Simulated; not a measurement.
## Electronic structure of Hf₈CuO₁₆ (cell with a defect) in real space

```
Hf O Cu
1.0
     7.20861    0.00000    0.00000
     0.00000   -7.20861    0.00000
    -3.60430    3.60430   -5.26397
Hf O Cu
8 16 1
Cartesian
  -1.7082 1.5493 -2.8195
  -1.5046 -1.7727 -2.4424
  1.9360 -5.4655 -2.4682
  1.8321 -2.0236 -2.8359
  0.1321 -3.6743 -0.1613
  3.6171 -3.7522 -5.0436
  0.0533 -0.2116 -5.0008
  3.6713 -0.1081 -0.1570
  3.8626 -5.4194 -1.3920
  3.5723 -1.2440 -1.9226
  -0.0482 -4.9235 -1.9094
  0.2706 -1.7980 -1.3757
  5.6795 0.0108 -1.2410
  5.3380 -3.0927 -0.7575
  1.7215 -6.6838 -0.7353
  1.9844 -3.6451 -1.1634
  -1.8565 -0.2971 -3.8572
  -1.9129 -3.6209 -3.5180
  1.3116 0.0180 -3.3576
  1.5793 -3.9371 -3.9426
  3.5879 1.5527 -4.0328
  3.0206 -1.7810 -4.5880
  -0.5379 1.7129 -4.5815
  -0.0012 -2.0223 -4.0170
  3.8273 -3.5127 -2.2986
```

Spin-polarised.

Method: DFT PBE, scalar-relativistic, plane waves, PAW.

The density is the valence pseudo-density of a PAW calculation; it isn't the true density close to the nuclei.

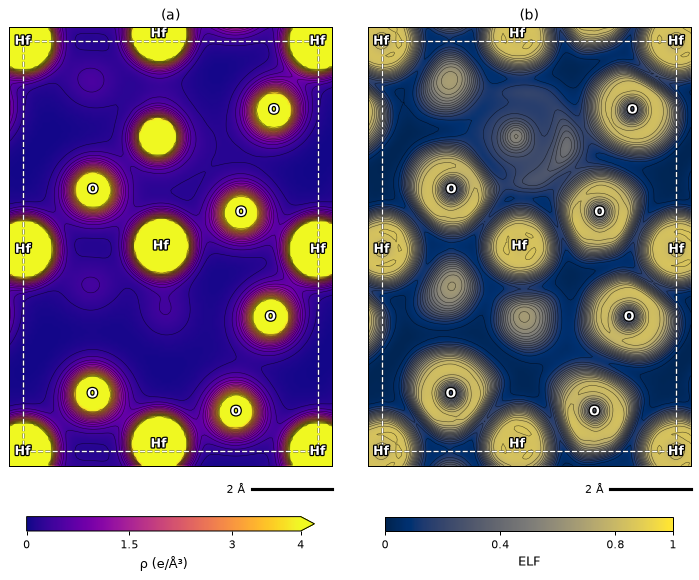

Figure 1. (a) valence charge density (pseudo); (b) ELF on the (110) plane of the calculation cell.

Question: What do the fields say about this system?

Answer: The plane passes through Hf and O nuclei.
Atoms just off the plane (O, 0.9 Å away and Cu, 0.4 Å away) can leave unmarked features too.
Hf–O (2.03 Å): ρ is about 0.88 e/Å³ halfway; the ELF peaks at about 0.85 in the valence shell of O, 0.6 Å from its nucleus, and drops to about 0.20 between the two atoms: no shared electron pair shows on this line.
Hf–O (2.07 Å): ρ at the midpoint is about 0.81 e/Å³; the ELF peaks at about 0.85 in the valence shell of O, 0.6 Å from its nucleus, and drops to about 0.20 between the two atoms: no localised pair shows between them.
Hf–O (2.13 Å): ρ at the midpoint is about 0.69 e/Å³; the ELF peaks at about 0.85 in the valence shell of O, 0.6 Å from its nucleus, and drops to about 0.20 between the two atoms: no localised pair shows between them.
Hf–O (2.15 Å): the density is about 0.64 e/Å³ at the midpoint; the ELF peaks at about 0.85 in the valence shell of O, 0.6 Å from its nucleus, and drops to about 0.15 between the two atoms (no shared electron pair shows on this line).
Between the atoms the lowest density in this plane is 0.03 e/Å³.
The features right at Hf lie inside the PAW spheres, where the map follows smoothed inner orbitals and isn't to be read closely.

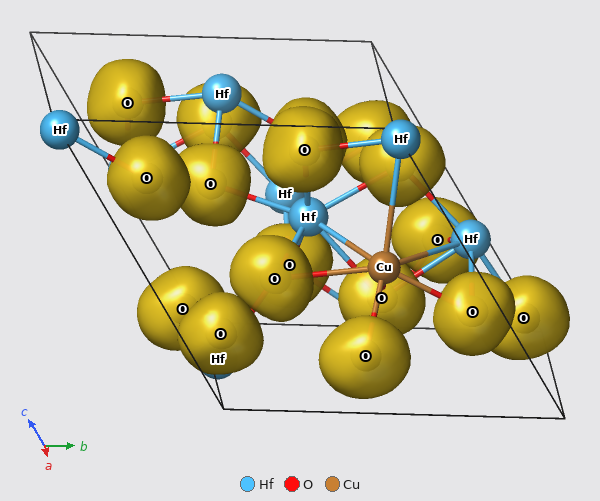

Figure 2. Isosurface of the electron localisation function at 0.65 (yellow), seen at an oblique angle. Only the valence region is drawn (cores and ρ < 0.01 e/Å³ removed). Sticks mark near contacts.

Question: Describe the localisation domains.

Answer: The ELF exceeds this value in 16 regions wrapped around O (the valence shell of each), counted in one cell of 25 atoms. Any copies at cell faces, edges or corners count once.


Cu–O (1.91 Å): the ELF peaks at about 0.75 in the valence shell of O, 0.6 Å from its nucleus, and is about 0.20 at the midpoint: no localised pair shows between them.

Time and hardware: the PBE relaxation behind this (25 atoms in its input) needed 54 s of wall time on 4 threads of Arm Neoverse V2, with a peak memory of 1.7 GiB. Launch command: `dft run input.yaml --threads 4 --pin off --max-ram 10240MiB --backend cpu --events-out ev --progress --plain --runs-dir out`. The host was shared, and the program was a development build.
